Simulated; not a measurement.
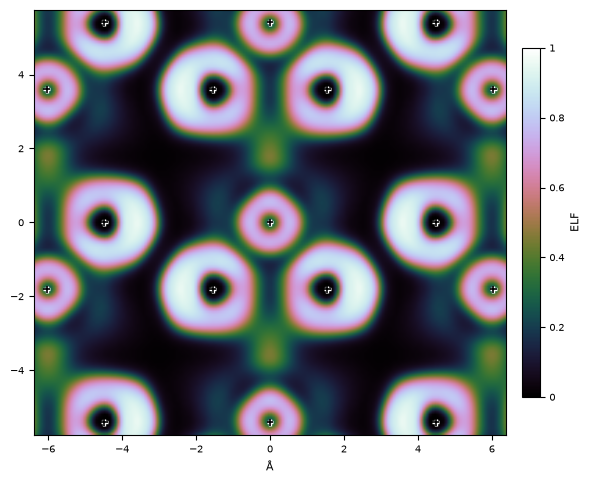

The ELF on a plane through atoms (crosses mark nuclei in the plane).

All numbers below come from DFT LDA, scalar-relativistic, plane waves, PAW.

Candidates:
A. Ge, a = 5.88 Å, b = 5.88 Å, c = 6.91 Å, α = 90.00°, β = 90.00°, γ = 90.00°. Space group P4₃2₁2.
B. MoS₂, a = 3.12 Å, b = 3.12 Å, c = 12.08 Å, α = 90.00°, β = 90.00°, γ = 120.00°. Space group P6₃/mmc; a cell that goes back to a database of computed crystals (as listed there, or changed since), not necessarily the ambient phase; computed without spin polarisation.

Question: Which system is this?

Answer: Candidate B: MoS₂ on the (110) plane of the conventional cell, which holds Mo and S. Mo–S (2.38 Å): the ELF peaks at about 0.85 in the valence shell of S, 0.8 Å from its nucleus, and is about 0.45 at the midpoint.

Of two timed runs behind this (LDA cell relaxation; inputs of 6 to 12 atoms), the shorter took 9.7 s of wall time and the longer 49 s, on 4 threads of Intel Xeon 6975P-C (Granite Rapids). The hosts were shared with other jobs. The program was a development build.
